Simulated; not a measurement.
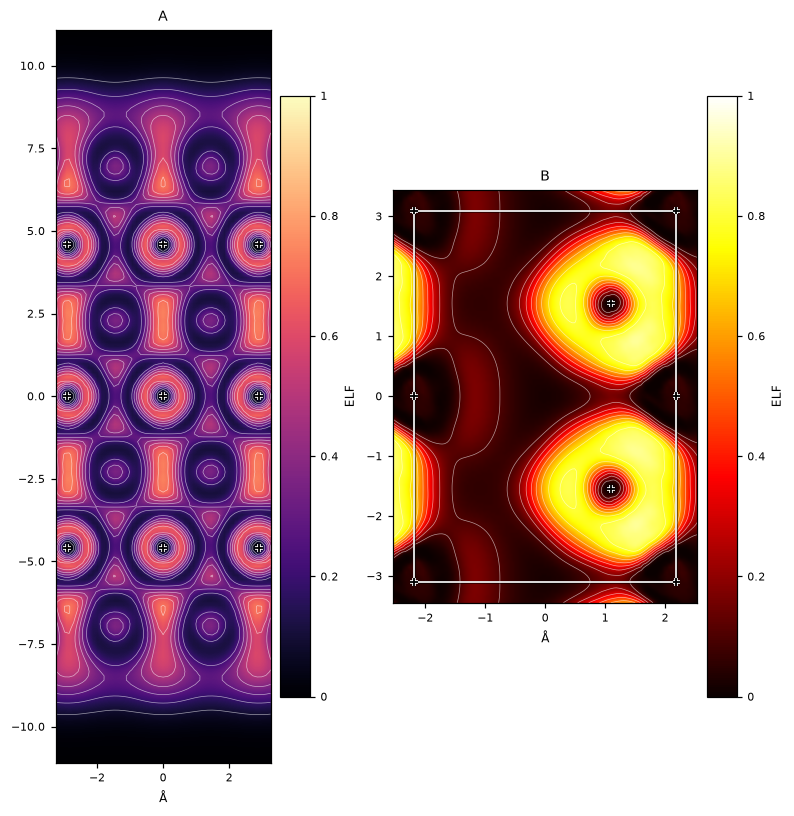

The electron localisation function of 2 systems, each on a plane through atoms (crosses mark nuclei in the plane).

Computed with DFT PBEsol, scalar-relativistic, plane waves, PAW.

System 1: AlN, the (011) plane of the conventional cell. Space group F-43m; a cell that goes back to a database of computed crystals (as listed there, or changed since), not necessarily the ambient phase.

```
Al N
1.0
     4.37736    0.00000    0.00000
     0.00000    0.00000   -4.37736
     0.00000    4.37736    0.00000
Al N
4 4
Cartesian
  2.1887 0.0000 -2.1887
  0.0000 2.1887 -2.1887
  0.0000 0.0000 0.0000
  2.1887 2.1887 0.0000
  3.2830 1.0943 -3.2830
  1.0943 3.2830 -3.2830
  1.0943 1.0943 -1.0943
  3.2830 3.2830 -1.0943
```

System 2: Ti (slab), the (010) plane of the calculation cell, a cut from vacuum to vacuum. Not relaxed (largest force 0.7 eV/Å); computed without spin polarisation.

```xyz
7
Lattice="2.9004 0.0000 0.0000 -1.4502 2.5119 0.0000 0.0000 0.0000 28.7730" Properties=species:S:1:pos:R:3 pbc="T T T"
Ti    1.4502    0.8373    7.5000
Ti    0.0000    1.6746    9.7955
Ti    1.4502    0.8373   12.0910
Ti    0.0000    1.6746   14.3865
Ti    1.4502    0.8373   16.6820
Ti    0.0000    1.6746   18.9775
Ti    1.4502    0.8373   21.2730
```

### Which map belongs to which system?

Panel A is system 2, Ti: the plane holds Ti. Ti–Ti (2.90 Å): the ELF is about 0.25 at the midpoint; no localised pair shows between them. Panel B is system 1, AlN: the plane holds Al and N. Al–N (1.90 Å): the ELF peaks at about 0.90 between the atoms: a polar covalent bond.

Wall times: PBEsol cell relaxation (2 atoms), 0.61 s on 4 threads of AMD EPYC 9R45 (Zen 5); PBEsol single point (7 atoms), 40 s on one thread of Arm Neoverse V1. Launch command of the longer: `dft run input.yaml --threads 1 --pin off --max-ram 2560MiB --backend cpu --events-out ev --progress --plain --runs-dir out`. The times give a sense of scale, and aren't a controlled comparison. The hosts were shared with other jobs. The program was a development build.
